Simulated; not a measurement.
# DyN (Fm-3m): band structure with HSE03

Aim: the band structure of DyN with HSE03.

All numbers are computed with an electronic-structure code; they aren't measurements. Logs are shortened: lines on timing, memory, paths and dates and some standing lists are left out, and cuts for length are marked.

### 1 The crystal as given

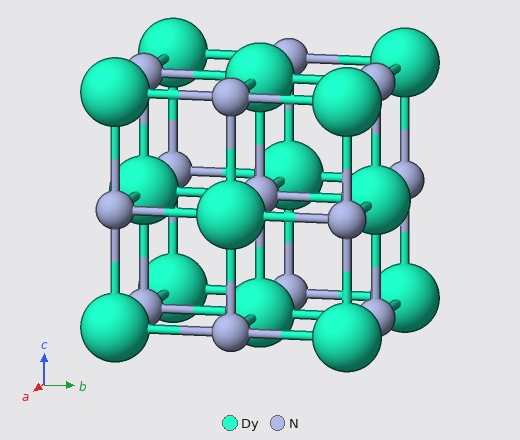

The structure, seen slightly off an axis (dysprosium teal, nitrogen light blue).

### 2 Band structure, HSE03, collinear spin, ferromagnetic start

Input file input.yaml:

```yaml
crystal:
  lattice:
    - [0.0, 2.4525, 2.4525]
    - [2.4525, 0.0, 2.4525]
    - [2.4525, 2.4525, 0.0]
  atoms:
    - { symbol: Dy, position: [0.0, 0.0, 0.0], spin: 5.0 }
    - { symbol: "N", position: [0.5, 0.5, 0.5] }
hamiltonian:
  xc: { exchange: pbe, correlation: pbe, exx: { coeff: 0.25, omega: 0.3 } }
  pseudopotentials: { kind: paw }
magnetization:
  spin_polarized: true
kpoints:
  mp_grid: { grid: [5, 5, 5] }
  band_path:
    path:
      - [[0.0, 0.0, 0.0], [0.5, 0.0, 0.5], [0.5, 0.25, 0.75], [0.375, 0.375, 0.75], [0.0, 0.0, 0.0], [0.5, 0.5, 0.5], [0.625, 0.25, 0.625], [0.5, 0.25, 0.75], [0.5, 0.5, 0.5], [0.375, 0.375, 0.75]]
      - [[0.625, 0.25, 0.625], [0.5, 0.0, 0.5]]
    npoints: 4
scf:
  occupations: { method: fermi_dirac, width: 0.05 }
  n_extra_bands: 6
output:
  forces: true
  stress: true
  eigenvalues: true
  fatbands: false
  write_density: true
  write_potential: true
  elf: true
  volumetric_format: npy
```

Potentials or basis: built-in PAW.

The run is started by

```console
> dft run input.yaml --threads 2 --pin off --max-ram 5632MiB --backend cpu --events-out ev --progress --plain --runs-dir out
```

The log of the run:

```text
Warning: output.stress: scf.convergence.dr2_threshold = 1e-7 eV (the SCF's general default) is looser than the 2e-10 eV advised for a printed stress (1e-10 eV for each atom of the cell: 2). What an SCF threshold leaves in a stress goes as its square root, and in the free energy as the threshold itself, and one threshold admits the most on a small cell: of the crystals measured, under no hybrid functional and no lock of the moments, on runs that ended without the residual-converged pass, on stresses that held no estimate of that error, the worst erred by over 100 MPa in a component at 1e-7 eV an atom and by under 5 at 1e-10. Set scf.convergence.dr2_threshold to 2e-10 eV or tighter. The threshold is an SCF's pass mark: one that does not reach it within its budget of iterations ends unconverged, or closes short of it on a stop that the run arms, and scf.convergence.dr2_threshold's page says what that costs each kind of run
Warning: output.stress: scf.exx.energy_threshold = 1e-6 eV is looser than the 2e-8 eV advised for a stress under a hybrid functional (1e-8 eV for each atom of the cell: 2). Every SCF of the exchange loop can meet its threshold on dr2 while the loop round them stops early: no threshold on dr2 bounds what that leaves in the stress. Set scf.exx.energy_threshold to 2e-8 eV or tighter. The threshold is the loop's pass mark: a loop that does not reach it within its budget of cycles ends unconverged, and scf.exx.energy_threshold's page has the law
Warning: RAYON_NUM_THREADS=2 ignored (pool sized by the plan → 2); use --threads N
scf.n_extra_bands = 6 over 13 filled bands (N_el = 25.0): the run solves 19 bands
Engine: dft, aarch64-unknown-linux-gnu
Pseudopotentials: kind: paw
Pseudopotential: Dy, paw, valence charge 20, recommended cutoff 420 eV (normal), Dy.paw
Pseudopotential: N, paw, valence charge 5, recommended cutoff 420 eV (normal), N.paw
Functional definition: unnamed
  parameter a_1 = 0.25
  parameter omega_1 = 0.3/angstrom
  exchange = pbe_x + (-a_1)*pbe_x_sr(omega_1) + a_1*exact_x_sr(omega_1)
  correlation = pbe_c
Crystal: 2 atoms, lattice volume = 29.502 Å³
Basis set: ecut = 420 eV, 561 PW (Γ), exchange–correlation on 48×48×48 points (8 copies of the dense FFT grid, shifted against one another)
Bands: 19, of which v1, the nominal top of the filled ones, is band 13 counted from 1 (12 counted from 0)
Symmetry: 48 space group operations
Space group: Fm-3m (ITA 225), of the structure as read, at distance tolerance 3.1e-5 Å
Magnetic group: BNS 225.116 (UNI 1618), of the structure as read, at distance tolerance 3.1e-5 Å
k-points: 10 of 125
Non-local potential: Dy, projectors of the file, l = 0: 3, l = 1: 2, l = 2: 2, l = 3: 3
Non-local potential: N, projectors of the file, l = 0: 2, l = 1: 2, l = 2: 1
PAW form: soft (Blöchl's): semilocal exchange-correlation on the pseudo side does not see the compensation charge
PAW frozen core: Dy, regenerated for the run's functional, and the local potential with it (the file was generated under x = pbe(κ = 0.804, μ = 0.2195149727645171), c = pbe(β = 0.06672455060314922))
PAW frozen core: N, regenerated for the run's functional, and the local potential with it (the file was generated under x = pbe(κ = 0.804, μ = 0.2195149727645171), c = pbe(β = 0.06672455060314922))
PAW one-centre angular grid: Dy, 590 points (default); XC on 64 Gauss nodes
PAW one-centre angular grid: N, 110 points (default); XC on 64 Gauss nodes
Initial density: superposition of atomic densities (chi_scale 0.1, normalization cell, long waves kept (reshape's long-wave potential 0.00 eV rms))
Starting moments: Σ|m| = 5 μB on 1 of 2 sites
Initial wavefunctions: pseudopotential atomic-orbital guess
[... 76 lines left out ...]
SCF iter   4: F=—  HF=-10991.884704 eV  |F-HF|=—  |Δ(HF+E_count)|=   2.04e-9  Δρ=5.89e-6 (↑1.48e-6 ↓5.89e-6)  dr2=1.62e-8  dr2_m=1.59e-9  M=5.096 μB ∫|m|=5.188 μB  β_m=0.60  ethr=1.29e-10  ⟨swp⟩=4.0  Hψ=1032  notcnv=0
SCF iter   5: F=-10991.884704 eV  HF=-10991.884704 eV  |F-HF|=2.91e-10  |Δ(HF+E_count)|=   2.35e-9  Δρ=1.10e-6 (↑1.03e-6 ↓1.10e-6)  dr2=1.54e-9  dr2_m=3.20e-11  M=5.096 μB ∫|m|=5.188 μB  ethr=6.46e-11  ⟨swp⟩=2.1  Hψ=652  notcnv=0
SCF 4 converged in 5 iterations: F = -10991.884704 eV  dr2 = 1.54e-9
  Residual-converged pass: ⟨swp⟩=3.4  Hψ=850  notcnv=0  max |occ|·‖R‖ = 2.4e-6 eV (tolerance 2.4e-6 eV)  dr2=1.41e-9  dr2_m=3.68e-11  dr2_onsite=1.31e-9  max |Δocc| = 9.1e-11
hybrid outer 3: dexx = +4.339e-7 eV, tail = 1.50e-8 eV, Δε = 1.79e-3 eV (about 2.45e-4 eV left of the loop's levels), ΔF = 2.96e-30 eV/Å (tail 2.95e-30)
NSCF: frozen V_eff on 42 k-points
this state was not tested for a lower state beside it, because the functional holds exact exchange (a hybrid, or Hartree-Fock), whose exchange loop this test does not read (fock_operator); the stability check (scf.self_checks: high) cannot read this state: a pseudopotential is PAW: the check reads norm-conserving sets alone
hybrid SCF converged: 3 outer / 21 inner (+25 warm-up), last move |dexx| = 4.34e-7 eV, tail = 1.50e-8 eV
Magnetization: 5.0960 μB (15.0480 up, 9.9520 down)
Absolute magnetization: 5.1859 μB (∫|ρ↑−ρ↓|, with the PAW one-centre terms)
Spin contamination: 0.0816 ħ² per cell (⟨S²⟩ above its minimum at these occupations)
Per-site moments (μB) at R_I (Å): [(5.095195039514506, 1.0116562500000001), (0.025493086280222226, 1.0116562500000001)]
Free energy (F): -10991.884704 eV
Frozen-core exchange: fock
Harris-Foulkes:  -10991.884704 eV  (|F-HF|=2.91e-10)
Internal energy: -10991.843713 eV  (E = F + TS)
E sigma→0 (E₀):  -10991.864208 eV
Entropy (-TS):   -0.040991 eV (-20.495 meV/atom)
Fermi energy:    16.029333 eV
--- Per-component energies (eV) ---
  E_band       = 31.876766
  E_kinetic    = 508.100570
  E_local      = -3075.107775  (includes V_loc(G=0)·N_el)
  E_nonlocal   = 778.026069
  E_hartree    = 1239.979909
  E_xc         = -203.795943
  E_vxc        = -238.404755  (∫ρ·V_xc dr)
  E_exx        = -76.930496  (= α·E_x^exact, valence–valence)
  E_paw        = -6982.764898  (= ΣΔE_a)
  E_vpaw       = -266.837638  (= ΣTr[D̂ρ^β])
  E_aug_tail   = 0.000089  (compensation charges beyond the density's cutoff)
  E_ewald      = -3180.124213
  E_core_change = 0.772974  (= ΣΔE_core)
  E_smearing   = -0.040991  (= −TS)
  E_closure    = 0.000000  (closes the sum)
  Σ components = -10991.884704   (vs F -10991.884704, Δ=0.00e0)
--- Forces (eV/Å), atoms counted from 1 ---
  atom   1  Dy     0.00000000     0.00000000     0.00000000
  atom   2  N      0.00000000    -0.00000000    -0.00000000
  max |Σ_I F_I| component: 1.42e-29 eV/Å
--- Stress (GPa, compression-positive) ---
       -8.257787       0.000000      -0.000000
       -0.000000      -8.257787      -0.000000
        0.000000      -0.000000      -8.257787
  P = ⅓ Tr σ = -8.2578 GPa (-82.578 kbar)
--- Band table (eV; the first three rows and the last of 20) ---
  k-point 0 ↑: bands = ["-35.2658", "-9.1414", "-9.1414", "-9.1414", "-0.3563", "7.0909", "7.0909", "7.0909", "7.0981", "7.0981", "7.0981", "8.0202", "14.3435", "14.3435", "14.3435", "18.0485", "18.0485", "18.0485", "18.8370"]
  k-point 1 ↑: bands = ["-35.2371", "-9.5768", "-9.1696", "-9.1696", "0.3229", "7.0580", "7.0580", "7.0920", "7.1130", "7.1451", "7.1451", "8.0466", "12.2458", "13.0794", "13.0794", "18.4523", "19.0755", "19.0755", "20.8764"]
  k-point 2 ↑: bands = ["-35.1902", "-10.1923", "-9.2146", "-9.2146", "1.3953", "7.0100", "7.0100", "7.0938", "7.2399", "7.2399", "7.2472", "8.0972", "9.8949", "11.7277", "11.7277", "20.1033", "21.2190", "21.2190", "22.5328"]
  k-point 9 ↓: bands = ["-32.7885", "-8.3645", "-8.0028", "-7.7686", "0.9747", "11.4411", "11.4546", "12.3856", "12.7020", "15.9212", "16.0039", "16.2192", "17.9596", "18.4309", "18.7742", "19.2483", "20.9884", "23.2420", "23.6682"]
```

Wall time 3.5 min (2 threads of Arm Neoverse V1, shared host); peak memory 0.73 GiB.

Results:

```
Free energy            : -10991.8847 eV
Pressure               : -8.3 GPa
Band gap on the k mesh : none (metal or under the smearing width)
Net moment             : 5.10 μB per cell
Absolute moment        : 5.19 μB per cell
Site moments           : Dy +5.10; N +0.03 μB
```

Levels at the corners of the path, in eV from the Fermi level:
Spin up:
| point | band 11 | band 12 | band 13 | band 14 | band 15 | band 16 | band 17 | band 18 | band 19 |
| --- | --- | --- | --- | --- | --- | --- | --- | --- | --- |
| Γ | -8.93 | -8.01 | -1.69 | -1.69 | -1.69 | 2.02 | 2.02 | 2.02 | 2.81 |
| X | -8.80 | -7.89 | -3.57 | -2.20 | -2.20 | -1.22 | 6.02 | 6.36 | 7.51 |
| W | -8.74 | -7.89 | -4.31 | -3.58 | -3.58 | 3.05 | 3.05 | 6.55 | 7.52 |
| K | -8.77 | -7.89 | -4.31 | -3.66 | -3.34 | 1.31 | 5.60 | 6.50 | 7.02 |
| Γ | -8.93 | -8.01 | -1.69 | -1.69 | -1.69 | 2.02 | 2.02 | 2.02 | 2.81 |
| L | -8.72 | -7.92 | -6.53 | -4.49 | -4.49 | 4.90 | 5.70 | 5.70 | 6.09 |
| U | -8.77 | -7.89 | -4.31 | -3.66 | -3.34 | 1.31 | 5.60 | 6.50 | 7.02 |
| W | -8.74 | -7.89 | -4.31 | -3.58 | -3.58 | 3.05 | 3.05 | 6.55 | 7.52 |
| L | -8.72 | -7.92 | -6.53 | -4.49 | -4.49 | 4.90 | 5.70 | 5.70 | 6.09 |
| K | -8.77 | -7.89 | -4.31 | -3.66 | -3.34 | 1.31 | 5.60 | 6.50 | 7.02 |
| U | -8.77 | -7.89 | -4.31 | -3.66 | -3.34 | 1.31 | 5.60 | 6.50 | 7.02 |
| X | -8.80 | -7.89 | -3.57 | -2.20 | -2.20 | -1.22 | 6.02 | 6.36 | 7.51 |
Spin down:
| point | band 9 | band 10 | band 11 | band 12 | band 13 | band 14 |
| --- | --- | --- | --- | --- | --- | --- |
| Γ | -2.67 | 1.19 | 1.19 | 1.19 | 2.42 | 2.42 |
| X | -2.59 | -1.11 | -0.04 | 0.46 | 0.46 | 2.48 |
| W | -3.38 | -0.09 | -0.09 | 0.17 | 2.22 | 2.22 |
| K | -3.36 | -0.14 | -0.05 | 0.23 | 1.39 | 2.44 |
| Γ | -2.67 | 1.19 | 1.19 | 1.19 | 2.42 | 2.42 |
| L | -4.32 | -0.07 | 0.16 | 0.16 | 2.43 | 2.43 |
| U | -3.36 | -0.14 | -0.05 | 0.23 | 1.39 | 2.44 |
| W | -3.38 | -0.09 | -0.09 | 0.17 | 2.22 | 2.22 |
| L | -4.32 | -0.07 | 0.16 | 0.16 | 2.43 | 2.43 |
| K | -3.36 | -0.14 | -0.05 | 0.23 | 1.39 | 2.44 |
| U | -3.36 | -0.14 | -0.05 | 0.23 | 1.39 | 2.44 |
| X | -2.59 | -1.11 | -0.04 | 0.46 | 0.46 | 2.48 |

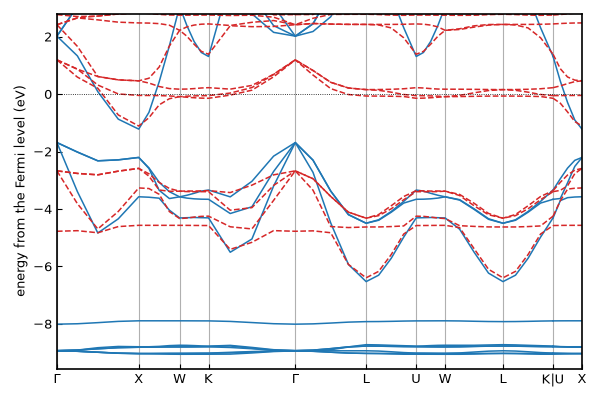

Bands along the path; spin up solid blue, spin down dashed red. Deeper bands lie below the picture.

Axes a, b and c in the maps are those of the conventional cell.

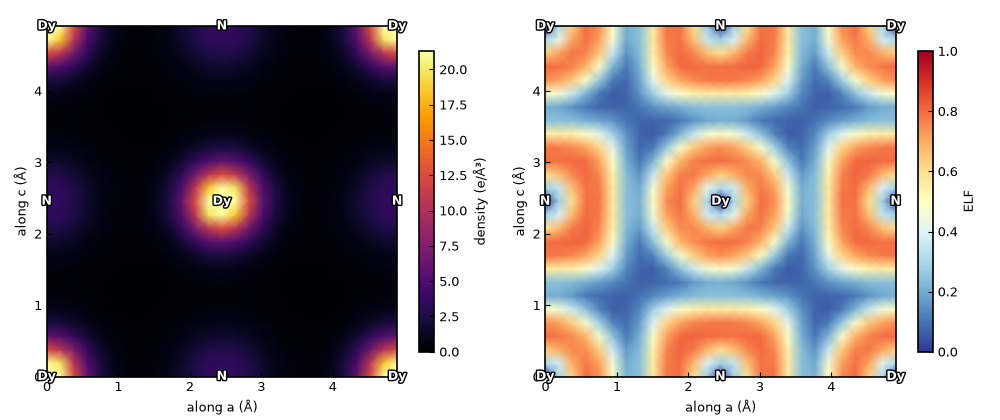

Density (left) and ELF (right) in the ac plane at y = 0.000 (fractional), which holds Dy and N. Only atoms in the plane are labelled; the density scale stops at 21.30 e/Å³. Both are smooth PAW fields of the valence electrons: close to the nuclei they are not physical.

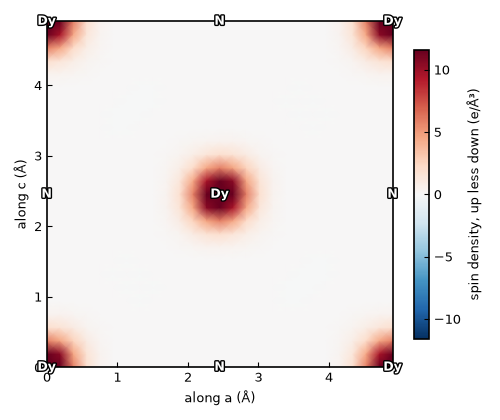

Spin density in the ac plane at y = 0.000 (fractional), which holds Dy and N.

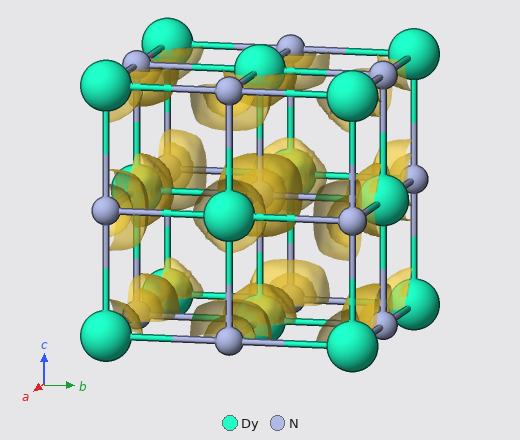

Surface of ELF = 0.76, just under the lower of the main maxima, in one cell; it is cut at the cell's faces.

Maxima of ELF: 0.82 in the shell around N, 0.7 Å from N.

Caveat: the k mesh is coarse (spacing up to 0.44 Å⁻¹), so the values aren't converged, least of all with exact exchange; the magnetic or orbital state may not be the lowest; spin-orbit coupling is left out, which moves the levels of the heavy elements; the thresholds are loose for stress.
